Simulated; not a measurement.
**Single-point calculation, with input and output: FeS₂ (part 1 of 2)**

System: FeS₂ (Pnnm, 6 atoms in the cell).
Method: DFT, PBE, plane waves, PAW, Ueff = 3 eV on Fe d.

The structure derives from an entry of the Crystallography Open Database. The run did not end well.

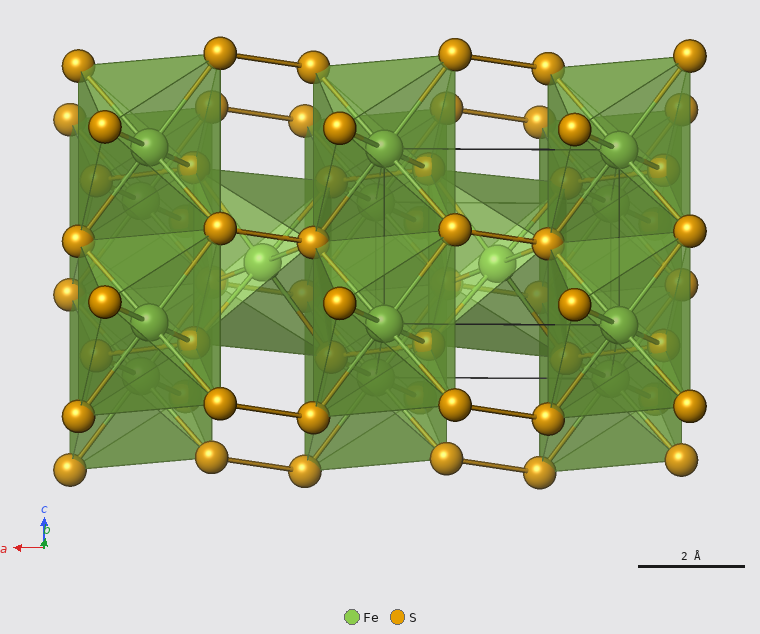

Figure 1. The structure (polyhedral view of the cell of the calculation, repeated 2 × 1 × 1, seen at an oblique angle; polyhedra are completed across the faces of the cell).

Input:
```yaml
crystal:
  lattice:
    - [4.44, 0.0, 0.0]
    - [0.0, 5.39, 0.0]
    - [0.0, 0.0, 3.37]
  atoms:
    - { symbol: Fe, position: [0.0, 0.0, 0.0], spin: 3.0 }
    - { symbol: Fe, position: [0.5, 0.5, 0.5], spin: 3.0 }
    - { symbol: S, position: [0.203, 0.375, 0.0] }
    - { symbol: S, position: [0.297, 0.875, 0.5] }
    - { symbol: S, position: [0.797, 0.625, 0.0] }
    - { symbol: S, position: [0.703, 0.125, 0.5] }
magnetization:
  spin_polarized: true
kpoints:
  mp_grid: { grid: [10, 8, 13] }
scf:
  occupations: { method: fermi_dirac, width: 0.05 }
hamiltonian:
  xc: pbe
  pseudopotentials: { kind: paw }
  hubbard: { sites: [{ species: Fe, l: d, u_eff: 3.0 }], double_counting: fll }
output:
  forces: true
  stress: true
  populations: true
  efg:
    quadrupole_moments_barn: { Fe: 0.16, S: -0.0694 }
    contact_densities: true
basis:
  xc_grid: 1
```

Hardware: 4 threads of Intel Xeon (Sapphire Rapids), 64 GiB of memory available, shared host.

Launch command:
```bash
dft run input.yaml --threads 4 --pin off --max-ram 8192MiB --backend cpu --events-out ev --progress --plain --runs-dir out
```

Log:
```
Fe: projections on atomic orbitals take those of the free atom [Ne] 3s2 3p6 3d6 4s2, of charge +0.00 (hamiltonian.pseudopotentials.projection_atoms); the dataset's partial waves leave at most 1.1e-6 of an orbital's norm unspanned inside its sphere
S: projections on atomic orbitals take those of the free atom [Ne] 3s2 3p4, of charge +0.00 (hamiltonian.pseudopotentials.projection_atoms); the dataset's partial waves leave at most 1.6e-7 of an orbital's norm unspanned inside its sphere
Engine: dft, x86_64-unknown-linux-gnu
Pseudopotentials: kind: paw
Pseudopotential: Fe, paw, valence charge 16, recommended cutoff 420 eV (normal), Fe.paw
Pseudopotential: S, paw, valence charge 6, recommended cutoff 420 eV (normal), S.paw
Functional definition: PBE
  parameter kappa = 0.804
  parameter beta = 0.06672455060314922
  exchange = pbe_x(kappa = kappa, mu = beta*pi^2/3)
  correlation = pbe_c(beta = beta)
Crystal: 6 atoms, lattice volume = 80.649 Å³
Basis set: ecut = 420 eV, 1587 PW (Γ)
Bands: 38, of which v1, the nominal top of the filled ones, is band 28 counted from 1 (27 counted from 0)
Symmetry: 8 space group operations
Space group: Pnnm (ITA 58), of the structure as read, at distance tolerance 4.3e-5 Å
Magnetic group: BNS 58.393 (UNI 491), of the structure as read, at distance tolerance 4.3e-5 Å
k-points: 210 of 1040
Non-local potential: Fe, projectors of the file, l = 0: 3, l = 1: 2, l = 2: 3, l = 3: 1
Non-local potential: S, projectors of the file, l = 0: 2, l = 1: 2, l = 2: 2
PAW form: soft (Blöchl's): semilocal exchange-correlation on the pseudo side does not see the compensation charge
PAW one-centre angular grid: Fe, 590 points (default); XC on 64 Gauss nodes
PAW one-centre angular grid: S, 110 points (default); XC on 64 Gauss nodes
Initial density: superposition of atomic densities (chi_scale 0.1, normalization cell, long waves kept (reshape's long-wave potential 0.00 eV rms))
Starting moments: Σ|m| = 6 μB on 2 of 6 sites
Initial wavefunctions: pseudopotential atomic-orbital guess
Functional: x = pbe(κ = 0.804, μ = 0.2195149727645171), c = pbe(β = 0.06672455060314922)
SCF iter   1: F=—  HF=-12566.955385 eV  |F-HF|=—  |Δ(HF+E_count)|=         —  Δρ=1.31e-1 (↑3.69e-2 ↓1.31e-1)  dr2=2.17e1  dr2_m=3.25e0  M=2.696 μB ∫|m|=3.986 μB  β_m=0.30  ethr=3.10e-3  ⟨swp⟩=6.8  Hψ=66625  notcnv=0  defer=17
preconditioner: auto → Kerker (q_TF=auto, 2.567 Å⁻¹)  [metal: Δε(μ)=0.001 eV  Ē_g=9.936 eV  σ=0.050 eV  W_gap=0.01  n_scr=20 (ndim 8)  ℏωp=26.2 eV  f_vac=0.000  D(μ)=5.79/eV (n_scr^D=64)]
spin=Collinear: Kerker preconditioning applied to the charge; magnetization (m = ρ↑ − ρ↓) channel mixes plain (no charge-response kernel on spin).
SCF iter   2: F=—  HF=-12565.737761 eV  |F-HF|=—  |Δ(HF+E_count)|=    1.22e0  Δρ=6.11e-2 (↑6.11e-2 ↓3.37e-2)  dr2=2.35e0  dr2_m=6.78e-1  M=3.364 μB ∫|m|=4.799 μB  β_m=0.30  ethr=3.10e-3  ⟨swp⟩=3.0  Hψ=35658  notcnv=0  defer=1270
SCF iter   3: F=—  HF=-12565.795479 eV  |F-HF|=—  |Δ(HF+E_count)|=   5.77e-2  Δρ=4.16e-2 (↑3.58e-2 ↓4.16e-2)  dr2=1.72e0  dr2_m=7.29e-1  M=3.034 μB ∫|m|=4.431 μB  β_m=0.30  ethr=3.10e-3  ⟨swp⟩=2.3  Hψ=25537  notcnv=0  defer=1146
SCF iter   4: F=—  HF=-12565.823600 eV  |F-HF|=—  |Δ(HF+E_count)|=   2.81e-2  Δρ=3.18e-2 (↑3.18e-2 ↓1.42e-2)  dr2=1.02e0  dr2_m=2.33e-1  M=3.240 μB ∫|m|=4.675 μB  β_m=1.00  ethr=3.08e-3  ⟨swp⟩=2.9  Hψ=26721  notcnv=0  defer=1146
SCF iter   5: F=—  HF=-12565.897681 eV  |F-HF|=—  |Δ(HF+E_count)|=   7.41e-2  Δρ=7.69e-3 (↑7.69e-3 ↓6.85e-3)  dr2=4.28e-2  dr2_m=2.61e-2  M=3.106 μB ∫|m|=4.477 μB  β_m=0.30  ethr=1.81e-3  ⟨swp⟩=2.1  Hψ=21966  notcnv=0  defer=1094
SCF iter   6: F=—  HF=-12566.019567 eV  |F-HF|=—  |Δ(HF+E_count)|=   1.22e-1  Δρ=9.66e-3 (↑5.89e-3 ↓9.66e-3)  dr2=1.76e-2  dr2_m=4.28e-2  M=3.066 μB ∫|m|=4.329 μB  β_m=0.30  ethr=7.64e-5  ⟨swp⟩=2.0  Hψ=26494  notcnv=0  defer=1094
Mixer restart at iter 6: flushing history
spin-set hold released at iteration 6 (site moments contracting): the magnetisation degrees of freedom join the quasi-Newton model from the next iteration; the mixer history was flushed
SCF iter   7: F=—  HF=-12566.101464 eV  |F-HF|=—  |Δ(HF+E_count)|=   8.19e-2  Δρ=9.00e-3 (↑6.56e-3 ↓9.00e-3)  dr2=8.12e-3  dr2_m=4.37e-2  M=3.058 μB ∫|m|=4.231 μB  β_m=0.47  ethr=3.14e-5  ⟨swp⟩=1.9  Hψ=20620  notcnv=0  defer=1094
SCF iter   8: F=—  HF=-12566.245020 eV  |F-HF|=—  |Δ(HF+E_count)|=   1.44e-1  Δρ=7.56e-3 (↑3.33e-3 ↓7.56e-3)  dr2=1.81e-2  dr2_m=2.04e-2  M=3.006 μB ∫|m|=3.890 μB  β_m=0.71  ethr=1.45e-5  ⟨swp⟩=2.3  Hψ=30112  notcnv=0  defer=1094
SCF iter   9: F=—  HF=-12566.274292 eV  |F-HF|=—  |Δ(HF+E_count)|=   2.93e-2  Δρ=9.33e-3 (↑9.33e-3 ↓4.47e-3)  dr2=1.23e-1  dr2_m=5.20e-3  M=2.949 μB ∫|m|=3.686 μB  β_m=0.62  ethr=1.45e-5  ⟨swp⟩=2.2  Hψ=33372  notcnv=0  defer=1098  recentre
SCF iter  10: F=—  HF=-12566.264306 eV  |F-HF|=—  |Δ(HF+E_count)|=   9.99e-3  Δρ=2.69e-3 (↑1.99e-3 ↓2.69e-3)  dr2=9.56e-4  dr2_m=3.71e-3  M=2.888 μB ∫|m|=3.654 μB  β_m=0.81  ethr=1.45e-5  ⟨swp⟩=2.0  Hψ=30587  notcnv=0  defer=1105
SCF iter  11: F=—  HF=-12566.273615 eV  |F-HF|=—  |Δ(HF+E_count)|=   9.31e-3  Δρ=2.91e-3 (↑1.27e-3 ↓2.91e-3)  dr2=2.59e-3  dr2_m=2.85e-3  M=2.720 μB ∫|m|=3.475 μB  β_m=0.90  ethr=1.71e-6  ⟨swp⟩=2.2  Hψ=28791  notcnv=0  defer=1105
SCF iter  12: F=—  HF=-12566.283548 eV  |F-HF|=—  |Δ(HF+E_count)|=   9.93e-3  Δρ=3.31e-3 (↑2.17e-3 ↓3.31e-3)  dr2=1.64e-3  dr2_m=5.03e-3  M=2.532 μB ∫|m|=3.331 μB  β_m=0.95  ethr=1.71e-6  ⟨swp⟩=2.0  Hψ=28925  notcnv=0  defer=1105
SCF iter  13: F=—  HF=-12566.296245 eV  |F-HF|=—  |Δ(HF+E_count)|=   1.27e-2  Δρ=4.84e-3 (↑3.18e-3 ↓4.84e-3)  dr2=3.65e-3  dr2_m=1.07e-2  M=2.308 μB ∫|m|=3.153 μB  β_m=0.12  ethr=1.71e-6  ⟨swp⟩=2.0  Hψ=28845  notcnv=0  defer=1106
SCF iter  14: F=—  HF=-12566.307089 eV  |F-HF|=—  |Δ(HF+E_count)|=   1.08e-2  Δρ=5.78e-3 (↑4.35e-3 ↓5.78e-3)  dr2=4.53e-3  dr2_m=1.66e-2  M=2.141 μB ∫|m|=3.017 μB  β_m=0.99  ethr=1.71e-6  ⟨swp⟩=2.0  Hψ=28275  notcnv=0  defer=1106
SCF iter  15: F=—  HF=-12566.309752 eV  |F-HF|=—  |Δ(HF+E_count)|=   2.66e-3  Δρ=6.01e-3 (↑5.46e-3 ↓6.01e-3)  dr2=3.25e-3  dr2_m=2.09e-2  M=2.076 μB ∫|m|=2.956 μB  β_m=0.24  ethr=1.71e-6  ⟨swp⟩=2.0  Hψ=29233  notcnv=0  defer=1110
SCF iter  16: F=—  HF=-12566.298575 eV  |F-HF|=—  |Δ(HF+E_count)|=   1.12e-2  Δρ=5.00e-3 (↑3.97e-3 ↓5.00e-3)  dr2=2.44e-3  dr2_m=1.32e-2  M=2.253 μB ∫|m|=3.100 μB  β_m=0.69  ethr=1.71e-6  ⟨swp⟩=2.0  Hψ=28780  notcnv=0  defer=1110
SCF iter  17: F=—  HF=-12566.278114 eV  |F-HF|=—  |Δ(HF+E_count)|=   2.05e-2  Δρ=2.98e-3 (↑2.42e-3 ↓2.98e-3)  dr2=5.53e-4  dr2_m=4.87e-3  M=2.640 μB ∫|m|=3.411 μB  β_m=0.84  ethr=1.71e-6  ⟨swp⟩=2.9  Hψ=32478  notcnv=0  defer=1115
SCF iter  18: F=—  HF=-12566.289048 eV  |F-HF|=—  |Δ(HF+E_count)|=   1.09e-2  Δρ=3.68e-3 (↑3.01e-3 ↓3.68e-3)  dr2=9.15e-4  dr2_m=7.43e-3  M=2.426 μB ∫|m|=3.237 μB  β_m=0.44  ethr=9.87e-7  ⟨swp⟩=2.0  Hψ=30531  notcnv=0  defer=1110
SCF iter  19: F=—  HF=-12566.315665 eV  |F-HF|=—  |Δ(HF+E_count)|=   2.66e-2  Δρ=7.06e-3 (↑5.34e-3 ↓7.06e-3)  dr2=4.47e-3  dr2_m=2.62e-2  M=2.041 μB ∫|m|=2.977 μB  β_m=0.73  ethr=9.87e-7  ⟨swp⟩=2.8  Hψ=31116  notcnv=0  defer=1110  recentre
SCF iter  20: F=—  HF=-12566.274632 eV  |F-HF|=—  |Δ(HF+E_count)|=   4.10e-2  Δρ=3.04e-3 (↑2.47e-3 ↓3.04e-3)  dr2=6.71e-4  dr2_m=5.07e-3  M=2.700 μB ∫|m|=3.450 μB  β_m=0.48  ethr=9.87e-7  ⟨swp⟩=3.1  Hψ=35615  notcnv=0  defer=1113
SCF iter  21: F=—  HF=-12566.257408 eV  |F-HF|=—  |Δ(HF+E_count)|=   1.72e-2  Δρ=3.95e-3 (↑2.95e-3 ↓3.95e-3)  dr2=1.65e-3  dr2_m=7.80e-3  M=2.961 μB ∫|m|=3.649 μB  β_m=0.70  ethr=9.87e-7  ⟨swp⟩=2.6  Hψ=31896  notcnv=0  defer=1119
SCF iter  22: F=—  HF=-12566.260206 eV  |F-HF|=—  |Δ(HF+E_count)|=   2.80e-3  Δρ=3.94e-3 (↑2.94e-3 ↓3.94e-3)  dr2=1.80e-3  dr2_m=7.78e-3  M=2.917 μB ∫|m|=3.623 μB  β_m=0.85  ethr=9.87e-7  ⟨swp⟩=2.1  Hψ=22625  notcnv=0  defer=1120
SCF iter  23: F=—  HF=-12566.258803 eV  |F-HF|=—  |Δ(HF+E_count)|=   1.40e-3  Δρ=4.05e-3 (↑2.76e-3 ↓4.05e-3)  dr2=2.49e-3  dr2_m=7.56e-3  M=2.951 μB ∫|m|=3.655 μB  β_m=0.93  ethr=9.87e-7  ⟨swp⟩=1.8  Hψ=17837  notcnv=0  defer=1120
SCF iter  24: F=—  HF=-12566.253727 eV  |F-HF|=—  |Δ(HF+E_count)|=   5.08e-3  Δρ=3.61e-3 (↑2.72e-3 ↓3.61e-3)  dr2=1.23e-3  dr2_m=6.61e-3  M=3.075 μB ∫|m|=3.759 μB  β_m=0.40  ethr=9.87e-7  ⟨swp⟩=2.0  Hψ=28243  notcnv=0  defer=1120
SCF iter  25: F=—  HF=-12566.259000 eV  |F-HF|=—  |Δ(HF+E_count)|=   5.27e-3  Δρ=3.32e-3 (↑2.53e-3 ↓3.32e-3)  dr2=9.90e-4  dr2_m=5.67e-3  M=2.990 μB ∫|m|=3.698 μB  β_m=0.77  ethr=9.87e-7  ⟨swp⟩=2.4  Hψ=24959  notcnv=0  defer=1118
SCF iter  26: F=—  HF=-12566.258554 eV  |F-HF|=—  |Δ(HF+E_count)|=   4.46e-4  Δρ=3.43e-3 (↑2.69e-3 ↓3.43e-3)  dr2=9.48e-4  dr2_m=6.25e-3  M=2.991 μB ∫|m|=3.693 μB  β_m=0.86  ethr=9.87e-7  ⟨swp⟩=1.3  Hψ=15369  notcnv=0  defer=1118
SCF iter  27: F=—  HF=-12566.253806 eV  |F-HF|=—  |Δ(HF+E_count)|=   4.75e-3  Δρ=3.32e-3 (↑2.84e-3 ↓3.32e-3)  dr2=7.50e-4  dr2_m=6.24e-3  M=3.085 μB ∫|m|=3.762 μB  β_m=0.02  ethr=9.87e-7  ⟨swp⟩=2.0  Hψ=26481  notcnv=0  defer=1118
SCF iter  28: F=—  HF=-12566.256362 eV  |F-HF|=—  |Δ(HF+E_count)|=   2.56e-3  Δρ=2.45e-3 (↑2.19e-3 ↓2.45e-3)  dr2=4.63e-4  dr2_m=3.46e-3  M=3.083 μB ∫|m|=3.776 μB  β_m=0.07  ethr=9.87e-7  ⟨swp⟩=2.1  Hψ=26254  notcnv=0  defer=1120
SCF iter  29: F=—  HF=-12566.256537 eV  |F-HF|=—  |Δ(HF+E_count)|=   1.75e-4  Δρ=2.03e-3 (↑1.69e-3 ↓2.03e-3)  dr2=4.56e-4  dr2_m=2.09e-3  M=3.037 μB ∫|m|=3.761 μB  β_m=0.76  ethr=8.27e-7  ⟨swp⟩=2.1  Hψ=27430  notcnv=0  defer=1116
SCF iter  30: F=—  HF=-12566.263736 eV  |F-HF|=—  |Δ(HF+E_count)|=   7.20e-3  Δρ=2.35e-3 (↑2.35e-3 ↓1.94e-3)  dr2=7.98e-4  dr2_m=2.88e-3  M=2.915 μB ∫|m|=3.657 μB  β_m=0.88  ethr=8.15e-7  ⟨swp⟩=2.1  Hψ=28926  notcnv=0  defer=1112
SCF iter  31: F=—  HF=-12566.274255 eV  |F-HF|=—  |Δ(HF+E_count)|=   1.05e-2  Δρ=2.99e-3 (↑2.99e-3 ↓1.88e-3)  dr2=2.15e-3  dr2_m=3.57e-3  M=2.709 μB ∫|m|=3.486 μB  β_m=0.94  ethr=8.15e-7  ⟨swp⟩=2.6  Hψ=30715  notcnv=0  defer=1110
SCF iter  32: F=—  HF=-12566.275971 eV  |F-HF|=—  |Δ(HF+E_count)|=   1.72e-3  Δρ=2.66e-3 (↑2.59e-3 ↓2.66e-3)  dr2=5.11e-4  dr2_m=4.67e-3  M=2.656 μB ∫|m|=3.485 μB  β_m=0.61  ethr=8.15e-7  ⟨swp⟩=2.0  Hψ=28990  notcnv=0  defer=1104
SCF iter  33: F=—  HF=-12566.270309 eV  |F-HF|=—  |Δ(HF+E_count)|=   5.66e-3  Δρ=2.67e-3 (↑1.83e-3 ↓2.67e-3)  dr2=6.64e-4  dr2_m=3.26e-3  M=2.790 μB ∫|m|=3.540 μB  β_m=0.99  ethr=8.15e-7  ⟨swp⟩=2.1  Hψ=27834  notcnv=0  defer=1103
SCF iter  34: F=—  HF=-12566.272797 eV  |F-HF|=—  |Δ(HF+E_count)|=   2.49e-3  Δρ=2.96e-3 (↑1.91e-3 ↓2.96e-3)  dr2=1.11e-3  dr2_m=4.02e-3  M=2.750 μB ∫|m|=3.515 μB  β_m=0.99  ethr=8.15e-7  ⟨swp⟩=2.0  Hψ=26569  notcnv=0  defer=1103
SCF iter  35: F=—  HF=-12566.274838 eV  |F-HF|=—  |Δ(HF+E_count)|=   2.04e-3  Δρ=2.84e-3 (↑2.84e-3 ↓1.99e-3)  dr2=1.92e-3  dr2_m=3.46e-3  M=2.702 μB ∫|m|=3.459 μB  β_m=0.32  ethr=8.15e-7  ⟨swp⟩=2.0  Hψ=28483  notcnv=0  defer=1103
SCF iter  36: F=—  HF=-12566.276356 eV  |F-HF|=—  |Δ(HF+E_count)|=   1.52e-3  Δρ=2.50e-3 (↑2.10e-3 ↓2.50e-3)  dr2=8.61e-4  dr2_m=3.18e-3  M=2.656 μB ∫|m|=3.399 μB  β_m=0.11  ethr=8.15e-7  ⟨swp⟩=2.0  Hψ=28606  notcnv=0  defer=1103
SCF iter  37: F=—  HF=-12566.274896 eV  |F-HF|=—  |Δ(HF+E_count)|=   1.46e-3  Δρ=2.49e-3 (↑2.10e-3 ↓2.49e-3)  dr2=7.69e-4  dr2_m=3.20e-3  M=2.692 μB ∫|m|=3.453 μB  β_m=0.72  ethr=8.15e-7  ⟨swp⟩=2.0  Hψ=27430  notcnv=0  defer=1103
SCF iter  38: F=—  HF=-12566.259337 eV  |F-HF|=—  |Δ(HF+E_count)|=   1.56e-2  Δρ=2.03e-3 (↑1.76e-3 ↓2.03e-3)  dr2=4.42e-4  dr2_m=2.27e-3  M=3.018 μB ∫|m|=3.706 μB  β_m=0.99  ethr=8.15e-7  ⟨swp⟩=3.0  Hψ=33246  notcnv=0  defer=1103
SCF iter  39: F=—  HF=-12566.243663 eV  |F-HF|=—  |Δ(HF+E_count)|=   1.57e-2  Δρ=2.79e-3 (↑1.83e-3 ↓2.79e-3)  dr2=8.56e-4  dr2_m=3.54e-3  M=3.407 μB ∫|m|=4.024 μB  β_m=0.12  ethr=7.89e-7  ⟨swp⟩=3.0  Hψ=35445  notcnv=0  defer=1109
SCF iter  40: F=—  HF=-12566.240461 eV  |F-HF|=—  |Δ(HF+E_count)|=   3.20e-3  Δρ=4.58e-3 (↑3.81e-3 ↓4.58e-3)  dr2=2.08e-3  dr2_m=1.11e-2  M=3.224 μB ∫|m|=3.876 μB  β_m=0.88  ethr=7.89e-7  ⟨swp⟩=3.0  Hψ=35127  notcnv=0  defer=1086  recentre
SCF iter  41: F=—  HF=-12566.247285 eV  |F-HF|=—  |Δ(HF+E_count)|=   6.82e-3  Δρ=1.09e-3 (↑4.44e-4 ↓1.09e-3)  dr2=4.61e-4  dr2_m=2.77e-4  M=3.300 μB ∫|m|=3.907 μB  β_m=0.92  ethr=7.89e-7  ⟨swp⟩=3.1  Hψ=38250  notcnv=0  defer=1086
SCF iter  42: F=—  HF=-12566.242105 eV  |F-HF|=—  |Δ(HF+E_count)|=   5.18e-3  Δρ=1.24e-3 (↑1.10e-3 ↓1.24e-3)  dr2=1.38e-4  dr2_m=8.70e-4  M=3.569 μB ∫|m|=4.140 μB  β_m=0.97  ethr=7.89e-7  ⟨swp⟩=2.9  Hψ=32967  notcnv=0  defer=1081
SCF iter  43: F=—  HF=-12566.249497 eV  |F-HF|=—  |Δ(HF+E_count)|=   7.39e-3  Δρ=1.46e-3 (↑7.69e-4 ↓1.46e-3)  dr2=5.08e-4  dr2_m=8.26e-4  M=3.284 μB ∫|m|=3.913 μB  β_m=0.84  ethr=2.46e-7  ⟨swp⟩=3.3  Hψ=38421  notcnv=0  defer=1073
SCF iter  44: F=—  HF=-12566.241717 eV  |F-HF|=—  |Δ(HF+E_count)|=   7.78e-3  Δρ=1.20e-3 (↑9.43e-4 ↓1.20e-3)  dr2=1.24e-4  dr2_m=7.23e-4  M=3.587 μB ∫|m|=4.151 μB  β_m=0.99  ethr=2.46e-7  ⟨swp⟩=3.3  Hψ=40440  notcnv=0  defer=1072
SCF iter  45: F=—  HF=-12566.242155 eV  |F-HF|=—  |Δ(HF+E_count)|=   4.38e-4  Δρ=1.51e-3 (↑1.08e-3 ↓1.51e-3)  dr2=2.63e-4  dr2_m=1.02e-3  M=3.551 μB ∫|m|=4.124 μB  β_m=1.00  ethr=2.22e-7  ⟨swp⟩=2.3  Hψ=28342  notcnv=0  defer=1070
SCF iter  46: F=—  HF=-12566.244536 eV  |F-HF|=—  |Δ(HF+E_count)|=   2.38e-3  Δρ=1.64e-3 (↑1.16e-3 ↓1.64e-3)  dr2=3.64e-4  dr2_m=1.17e-3  M=3.447 μB ∫|m|=4.041 μB  β_m=0.15  ethr=2.22e-7  ⟨swp⟩=3.0  Hψ=30825  notcnv=0  defer=1070
SCF iter  47: F=—  HF=-12566.242933 eV  |F-HF|=—  |Δ(HF+E_count)|=   1.60e-3  Δρ=7.13e-4 (↑5.20e-4 ↓7.13e-4)  dr2=7.56e-5  dr2_m=2.24e-4  M=3.521 μB ∫|m|=4.101 μB  β_m=1.00  ethr=2.22e-7  ⟨swp⟩=3.1  Hψ=34389  notcnv=0  defer=1069
SCF iter  48: F=—  HF=-12566.237085 eV  |F-HF|=—  |Δ(HF+E_count)|=   5.85e-3  Δρ=1.35e-3 (↑5.65e-4 ↓1.35e-3)  dr2=3.46e-4  dr2_m=5.96e-4  M=3.724 μB ∫|m|=4.263 μB  β_m=1.00  ethr=1.35e-7  ⟨swp⟩=3.5  Hψ=42741  notcnv=0  defer=1066  recentre
SCF iter  49: F=—  HF=-12566.248952 eV  |F-HF|=—  |Δ(HF+E_count)|=   1.19e-2  Δρ=1.39e-3 (↑4.50e-4 ↓1.39e-3)  dr2=4.26e-4  dr2_m=5.40e-4  M=3.296 μB ∫|m|=3.915 μB  β_m=0.12  ethr=1.35e-7  ⟨swp⟩=3.7  Hψ=43971  notcnv=0  defer=1061
SCF iter  50: F=—  HF=-12566.253518 eV  |F-HF|=—  |Δ(HF+E_count)|=   4.57e-3  Δρ=1.95e-3 (↑8.85e-4 ↓1.95e-3)  dr2=7.63e-4  dr2_m=1.06e-3  M=3.128 μB ∫|m|=3.776 μB  β_m=0.03  ethr=1.35e-7  ⟨swp⟩=3.2  Hψ=40902  notcnv=0  defer=1062  recentre
SCF iter  51: F=—  HF=-12572.314319 eV  |F-HF|=—  |Δ(HF+E_count)|=         —  Δρ=1.18e-1 (↑1.18e-1 ↓1.13e-1)  dr2=5.33e-1  dr2_m=9.28e0  M=0.000 μB ∫|m|=0.480 μB  β_m=1.00  ethr=1.35e-7  ⟨swp⟩=3.1  Hψ=32684  notcnv=0  defer=1062
```

Run time: the run behind this (6 atoms in its input) was stopped at its time limit after 4.1 min of wall time on 4 threads of Intel Xeon Platinum 8488C (Sapphire Rapids). The machine was shared, and the program was a development build.
